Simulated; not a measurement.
Band-structure calculation, with input and output: MgZn2O3

MgZn2O3 (P-1, 6 atoms in the cell), computed with DFT, r2SCAN, plane waves, PAW, no spin polarisation.

The structure derives from a Materials Project entry. The geometry comes from this level: r2SCAN (a point of a series of strains). It belongs to a series of runs on one base structure; here: shear_xy strain -3.3%.

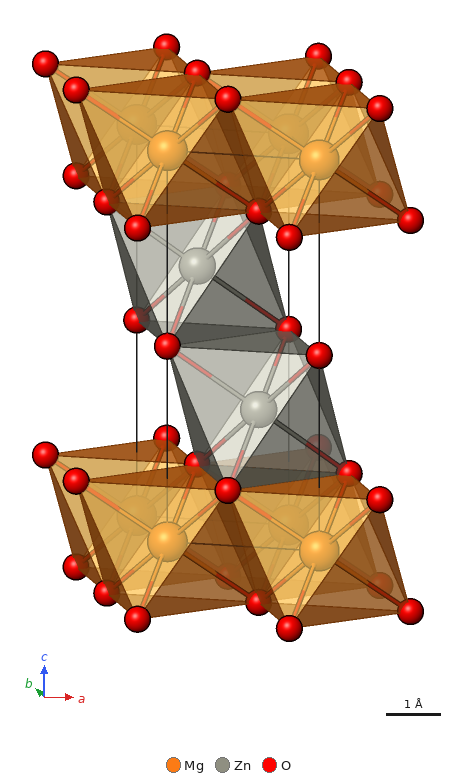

Figure 1. The structure as given in the input (polyhedral view of the cell of the calculation, seen slightly off an axis; polyhedra are completed across the faces of the cell).

The input:
```yaml
crystal:
  lattice:
    - [3.0057061982, -0.0501952935, 0.0]
    - [-1.5463234984, 2.6281155707, 0.0]
    - [0.0, 0.0, 7.342905597]
  atoms:
    - { symbol: Mg, position: [0.0, 0.0, 0.0] }
    - { symbol: Zn, position: [0.3319318197, 0.6669060409, 0.6682781591] }
    - { symbol: Zn, position: [0.6680681803, 0.3330939591, 0.3317218409] }
    - { symbol: O, position: [0.3317364671, 0.666532667, 0.1613428723] }
    - { symbol: O, position: [0.6682635329, 0.333467333, 0.8386571277] }
    - { symbol: O, position: [0.0, 0.0, 0.5] }
kpoints:
  mp_grid: { grid: [12, 12, 4] }
  band_path:
    path:
      - [0.0, 0.0, 0.0]
      - [0.5, 0.0, 0.0]
      - [0.3333333333, 0.3333333333, 0.0]
      - [0.0, 0.0, 0.5]
      - [0.5, 0.0, 0.5]
      - [0.3333333333, 0.3333333333, 0.5]
    npoints: 1
hamiltonian:
  xc: r2scan
scf:
  occupations: { method: fixed }
  n_extra_bands: 5
output:
  forces: true
  stress: true
  eigenvalues: true
```

Command:
```bash
dft run input.yaml --threads 4 --pin off --max-ram 4608MiB --backend cpu --events-out ev --progress --plain --runs-dir out
```

Log:
```
scf.n_extra_bands = 5 over 26 filled bands (N_el = 52.0): the run solves 31 bands
Engine: dft, aarch64-unknown-linux-gnu
Pseudopotentials: kind: paw
Pseudopotential: Mg, paw, valence charge 10, recommended cutoff 500 eV (meta_gga), Mg.paw
Pseudopotential: Zn, paw, valence charge 12, recommended cutoff 500 eV (meta_gga), Zn.paw
Pseudopotential: O, paw, valence charge 6, recommended cutoff 500 eV (meta_gga), O.paw
Functional definition: r2SCAN
  parameter k0 = 0.174
  parameter k1 = 0.065
  parameter a1 = 4.9479
  exchange = r2scan_x(k0 = k0, k1 = k1, a1 = a1)
  correlation = r2scan_c
Crystal: 6 atoms, lattice volume = 57.434 Å³
Basis set: ecut = 500 eV, 1495 PW (Γ), exchange–correlation on 96×96×216 points (64 copies of the dense FFT grid, shifted against one another)
Bands: 31, of which v1, the nominal top of the filled ones, is band 26 counted from 1 (25 counted from 0)
Symmetry: 2 space group operations
Space group: P-1 (ITA 2), of the structure as read, at distance tolerance 3.9e-5 Å
k-points: 292 of 576
Non-local potential: Mg, projectors of the file, l = 0: 3, l = 1: 2, l = 2: 1
Non-local potential: Zn, projectors of the file, l = 0: 2, l = 1: 2, l = 2: 3, l = 3: 1
Non-local potential: O, projectors of the file, l = 0: 2, l = 1: 2, l = 2: 1
PAW form: soft (Blöchl's): semilocal exchange-correlation on the pseudo side does not see the compensation charge
PAW frozen core: Mg, regenerated for the run's functional (the file was generated under x = pbe(κ = 0.804, μ = 0.2195149727645171), c = pbe(β = 0.06672455060314922))
PAW frozen core: Zn, regenerated for the run's functional (the file was generated under x = pbe(κ = 0.804, μ = 0.2195149727645171), c = pbe(β = 0.06672455060314922))
PAW frozen core: O, regenerated for the run's functional (the file was generated under x = pbe(κ = 0.804, μ = 0.2195149727645171), c = pbe(β = 0.06672455060314922))
PAW one-centre angular grid: Mg, 302 points (default); XC on 224 Gauss nodes
PAW one-centre angular grid: Zn, 590 points (default); XC on 261 of its mesh's 2673 points in the sphere
PAW one-centre angular grid: O, 302 points (default); XC on 160 Gauss nodes
Initial density: superposition of atomic densities (neutral atoms: chi_scale 0, normalization atom), corrected by the library's trained network
Initial wavefunctions: pseudopotential atomic-orbital guess
Functional: x = r2scan, c = r2scan; τ floored in thin density (d = 2e-4 eV/Å³)
SCF iter   1: F=—  HF=-10287.660442 eV  |F-HF|=—  |Δ(HF+E_count)|=         —  Δρ=1.95e-2  dr2=1.08e-1  dr2_τ=1.66e-1  ethr=1.77e-3  ⟨swp⟩=4.9  Hψ=35360  notcnv=0  defer=874
preconditioner: auto → Resta (q_TF=auto, 2.683 Å⁻¹)  ε∞=5.8  [insulator: Δε(μ)=2.585 eV  Ē_g=14.764 eV  n_scr=24 (ndim 8)  ℏωp=32.5 eV  f_vac=0.000  ε∞_Penn≈5.8]
SCF iter   2: F=—  HF=-10287.765231 eV  |F-HF|=—  |Δ(HF+E_count)|=   1.05e-1  Δρ=6.38e-3  dr2=1.88e-2  dr2_τ=9.43e-4  ethr=2.07e-4  ⟨swp⟩=2.0  Hψ=18025  notcnv=0  defer=872
SCF iter   3: F=—  HF=-10287.762145 eV  |F-HF|=—  |Δ(HF+E_count)|=   3.09e-3  Δρ=4.92e-3  dr2=6.88e-3  dr2_τ=3.82e-4  ethr=3.62e-5  ⟨swp⟩=2.0  Hψ=14368  notcnv=0  defer=876
SCF iter   4: F=—  HF=-10287.760851 eV  |F-HF|=—  |Δ(HF+E_count)|=   1.29e-3  Δρ=6.55e-4  dr2=1.70e-4  dr2_τ=3.63e-5  ethr=1.32e-5  ⟨swp⟩=2.1  Hψ=13894  notcnv=0  defer=876
SCF iter   5: F=—  HF=-10287.760908 eV  |F-HF|=—  |Δ(HF+E_count)|=   5.69e-5  Δρ=2.52e-4  dr2=2.28e-5  dr2_τ=1.82e-6  ethr=3.27e-7  ⟨swp⟩=2.3  Hψ=14502  notcnv=0  defer=376
SCF iter   6: F=—  HF=-10287.760922 eV  |F-HF|=—  |Δ(HF+E_count)|=   1.40e-5  Δρ=2.66e-5  dr2=3.72e-7  dr2_τ=1.51e-8  ethr=4.39e-8  ⟨swp⟩=2.0  Hψ=14590  notcnv=0  defer=299
SCF iter   7: F=-10287.760923 eV  HF=-10287.760923 eV  |F-HF|=1.40e-8  |Δ(HF+E_count)|=   6.71e-7  Δρ=9.62e-6  dr2=4.81e-8  dr2_τ=3.81e-9  ethr=1.92e-10  ⟨swp⟩=10.3  Hψ=49992  notcnv=0
SCF 1 converged in 7 iterations: F = -10287.760923 eV  dr2 = 4.81e-8
  greatest PAW one-centre occupation: 1.000 electrons in one spin orbital (limit 2), on the Mg atom at site 0 (counted from 0), in its partial waves of l = 0
NSCF: frozen V_eff on 6 k-points
SCF converged after 7 iterations
Free energy (F): -10287.760923 eV
Harris-Foulkes:  -10287.760923 eV  (|F-HF|=1.40e-8)
Internal energy: -10287.760923 eV  (E = F + TS)
E sigma→0 (E₀):  -10287.760923 eV
Fermi energy:    9.307678 eV
--- Per-component energies (eV) ---
  E_band       = -164.946590
  E_kinetic    = 871.616026
  E_local      = -5038.598459  (includes V_loc(G=0)·N_el)
  E_nonlocal   = 1489.655362
  E_hartree    = 1973.462073
  E_xc         = -496.411819
  E_vxc        = -464.885616  (∫ρ·V_xc dr)
  E_paw        = -4490.151718  (= ΣΔE_a)
  E_vpaw       = -998.071520  (= ΣTr[D̂ρ^β])
  E_aug_tail   = 0.003056  (compensation charges beyond the density's cutoff)
  E_vtau       = 28.414515  (kinetic-family band-sum trace: ∫τ·v_τ [+ j·A + Jᵃ·Aᵃ] dr)
  E_ewald      = -4596.848175
  E_core_change = -0.487268  (= ΣΔE_core)
  E_smearing   = -0.000000  (= −TS)
  E_closure    = -0.000000  (closes the sum)
  Σ components = -10287.760923   (vs F -10287.760923, Δ=0.00e0)
--- Forces (eV/Å), atoms counted from 1 ---
  atom   1  Mg     0.00000000     0.00000000     0.00000000
  atom   2  Zn    -0.00003442     0.00000211    -0.00055552
  atom   3  Zn     0.00003442    -0.00000211     0.00055552
  atom   4  O     -0.00007340     0.00004205    -0.00101281
  atom   5  O      0.00007340    -0.00004205     0.00101281
  atom   6  O      0.00000000     0.00000000     0.00000000
  max |Σ_I F_I| component: 0.00e0 eV/Å
--- Stress (GPa, compression-positive) ---
        0.074649       3.293554       0.837699
        3.293553       0.285683      -0.050263
        0.837699      -0.050264       0.052534
  P = ⅓ Tr σ = 0.1376 GPa (1.376 kbar)
--- Band table (eV; the first three rows and the last of 292) ---
  k-point 0: bands = ["-66.4757", "-31.6072", "-31.5642", "-31.5604", "-9.9975", "-9.1108", "-8.9569", "2.8761", "3.7120", "3.7426", "3.8346", "4.2992", "4.3785", "4.6717", "4.6746", "4.8538", "4.8563", "5.3678", "5.7962", "8.0760", "8.1955", "8.2304", "8.3047", "8.3688", "9.1802", "9.3077", "11.8636", "15.6207", "15.7986", "20.7530", "21.7203"]
  k-point 1: bands = ["-66.4756", "-31.6072", "-31.5642", "-31.5604", "-9.9249", "-9.3799", "-8.7541", "2.5903", "3.7349", "3.8269", "4.0502", "4.3107", "4.3900", "4.6735", "4.6770", "4.8527", "4.8554", "5.4368", "5.9670", "7.6484", "7.9560", "8.0860", "8.4512", "8.5823", "9.1350", "9.2615", "12.4021", "14.9234", "16.0944", "20.7700", "22.2192"]
  k-point 2: bands = ["-66.4756", "-31.6072", "-31.5642", "-31.5604", "-9.7743", "-9.6255", "-8.6528", "2.4032", "3.7275", "3.8196", "4.2654", "4.3239", "4.4013", "4.6756", "4.6797", "4.8514", "4.8544", "5.4900", "6.6497", "6.6940", "7.8661", "7.9998", "8.5896", "8.7214", "9.0756", "9.2004", "13.1348", "14.2049", "16.1767", "20.7985", "23.1346"]
  k-point 291: bands = ["-66.4713", "-31.6177", "-31.5941", "-31.5749", "-8.7898", "-8.6203", "-8.5011", "2.3284", "3.5839", "3.6210", "3.8322", "3.9829", "4.4176", "4.4441", "4.8549", "4.9181", "4.9690", "5.0195", "5.5883", "5.7555", "6.2499", "7.0210", "7.1250", "7.8128", "9.1017", "9.1680", "15.8728", "16.2910", "17.5918", "19.7712", "20.6375"]
```

File bands.tsv:
```
# k_distance	band_0	band_1	band_2	band_3	band_4	band_5	band_6	band_7	band_8	band_9	band_10	band_11	band_12	band_13	band_14	band_15	band_16	band_17	band_18	band_19	band_20	band_21	band_22	band_23	band_24	band_25	band_26	band_27	band_28	band_29	band_30
# fermi_ev = 9.307678
# lock_threshold_ev = 1e-6
# [0, 0, 0] at k_distance = 0.000000
# [0.5, 0, 0] at k_distance = 1.224742
# [0.3333333333, 0.3333333333, 0] at k_distance = 1.911687
# [0, 0, 0.5] at k_distance = 3.389198
# [0.5, 0, 0.5] at k_distance = 4.613940
# [0.3333333333, 0.3333333333, 0.5] at k_distance = 5.300885
# levels_relative_to = fermi_ev
# free_energy_ev = -10287.760923
# largest_residual_norms_ev = 2.450e-3 8.518e-4 7.518e-4 7.796e-4 1.570e-3 1.603e-3 2.051e-3 1.715e-3 3.021e-3 6.670e-4 7.452e-4 8.660e-4 9.181e-4 6.817e-4 8.329e-4 7.104e-4 9.136e-4 8.114e-4 8.103e-4 8.707e-4 1.550e-3 1.318e-3 9.782e-4 1.293e-3 1.161e-3 1.261e-3 9.592e-4 1.062e-3 2.079e-3 1.255e-3 1.310e-3
0.000000	-75.783329	-40.914895	-40.871851	-40.868095	-19.305139	-18.418452	-18.264600	-6.431565	-5.595714	-5.565049	-5.473125	-5.008466	-4.929137	-4.636003	-4.633118	-4.453871	-4.451328	-3.939843	-3.511526	-1.231686	-1.112153	-1.077282	-1.003002	-0.938874	-0.127434	0.000000	2.555919	6.313058	6.490936	11.445278	12.412593
1.224742	-75.778058	-40.935583	-40.899757	-40.882313	-18.017990	-17.852128	-17.744667	-6.704729	-5.902579	-5.730398	-5.585395	-5.271963	-5.030731	-4.873682	-4.523354	-4.438281	-4.306796	-4.262738	-3.839755	-3.424039	-2.708106	-2.438642	-1.699283	-1.371430	-0.725402	-0.469944	6.127295	7.614964	8.147738	10.052782	10.926282
1.911687	-75.777917	-40.917485	-40.908123	-40.895498	-17.948627	-17.748398	-17.726971	-5.987182	-5.976876	-5.709015	-5.511079	-5.387676	-5.053017	-5.045801	-4.674232	-4.647333	-4.319598	-3.846520	-3.811868	-3.351540	-3.259000	-3.034524	-2.701099	-1.155073	-1.123967	-0.603863	8.222797	8.248496	9.429838	10.193396	10.248462
3.389198	-75.783318	-40.914893	-40.871852	-40.868095	-19.081982	-18.933226	-17.960451	-6.904510	-5.580204	-5.488125	-5.042322	-4.983792	-4.906378	-4.632118	-4.627988	-4.456231	-4.453292	-3.817652	-2.658006	-2.613648	-1.441573	-1.307899	-0.718038	-0.586237	-0.232046	-0.107269	3.827103	4.897199	6.869059	11.490822	13.826889
4.613940	-75.778058	-40.935583	-40.899756	-40.882313	-18.018900	-17.843258	-17.752595	-6.887715	-5.749399	-5.710790	-5.567107	-5.277528	-4.922224	-4.843909	-4.465636	-4.408074	-4.307042	-4.262365	-3.645386	-3.481491	-2.927239	-2.470244	-2.110786	-1.738387	-0.297210	-0.162767	6.463172	6.753962	8.164979	10.418080	11.538960
5.300885	-75.777916	-40.917485	-40.908122	-40.895498	-17.948547	-17.748159	-17.727067	-6.009291	-6.003200	-5.672644	-5.502179	-5.457966	-5.117394	-5.096880	-4.635668	-4.606163	-4.302984	-3.931568	-3.870800	-3.323692	-2.980872	-2.921710	-2.152355	-1.482825	-1.390321	-0.915267	8.355847	8.411973	9.748420	10.090979	10.319173
```

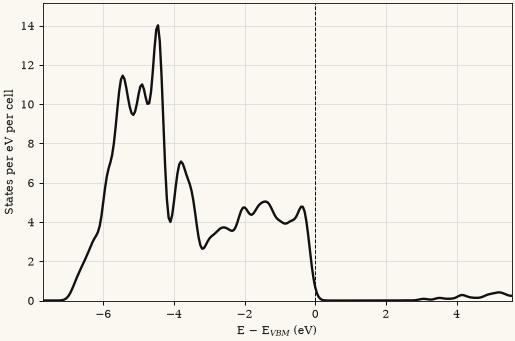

Figure 2. Density of states (the curve is built from the levels of the k mesh with Gaussians 0.3 eV wide, which also blur the band edges), with energies from the valence-band top. There is a gap of 2.56 eV on the k-point mesh. Small ripples come from the finite k-point mesh.

Key numbers:

```tsv
quantity	value
outcome	converged
space group (tolerance 0.01 Å)	P-1 (2)
electrons treated	52
free energy	−10287.7609 eV
Fermi energy	9.308 eV
gap on the k-point mesh	2.56 eV
pressure	0.14 GPa
largest force (length of the vector)	0.001 eV/Å
hardware	4 threads of Arm Neoverse N1, 24 GiB of memory available, shared host
wall time	31 s (CPU time 2 min)
peak memory	0.83 GiB
```
